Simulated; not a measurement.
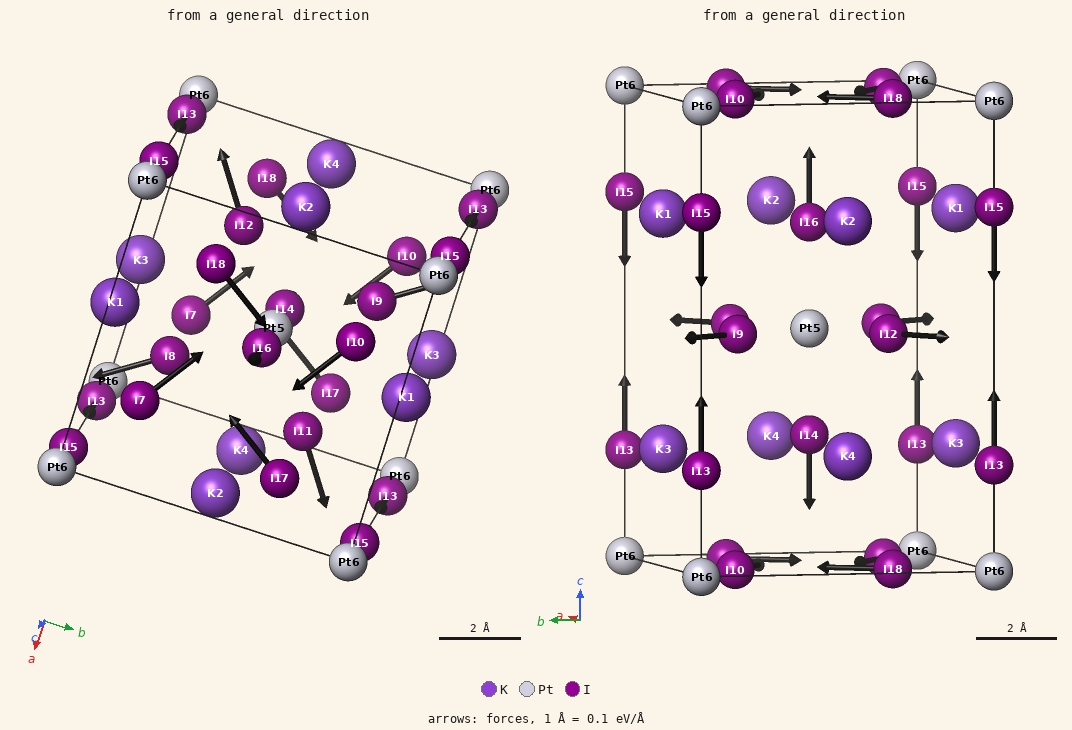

Spheres-only model, viewed from two general directions. Thin lines show the simulation cell, with boundary atoms drawn in all their periodic places. The arrows are the computed forces on the atoms.

System: K$_{2}$PtI$_{6}$. Calculation details: DFT, PBE with spin-orbit coupling, plane waves, PAW; plane-wave cutoff 420 eV, a 4×4×2 k-point grid, Fermi-Dirac smearing of 0.02 eV, no moments seeded, so the run stays non-magnetic, spinor wavefunctions.

> Is the structure at a minimum of the energy?

No. The atoms still feel forces of up to about 0.16 eV/Å, above a usual threshold of 0.01 to 0.03 eV/Å.

Origin of the cell: a structure listed in the Materials Project. Earlier steps of the study may have refined or changed the cell and positions. It went into a calculation with the program.

The run behind this (18 atoms in its input) took 17 s of wall time on one NVIDIA H100 GPU, with 4 threads of AMD EPYC 7R13 (Zen 3). The host was shared with other jobs. The program was a development build.
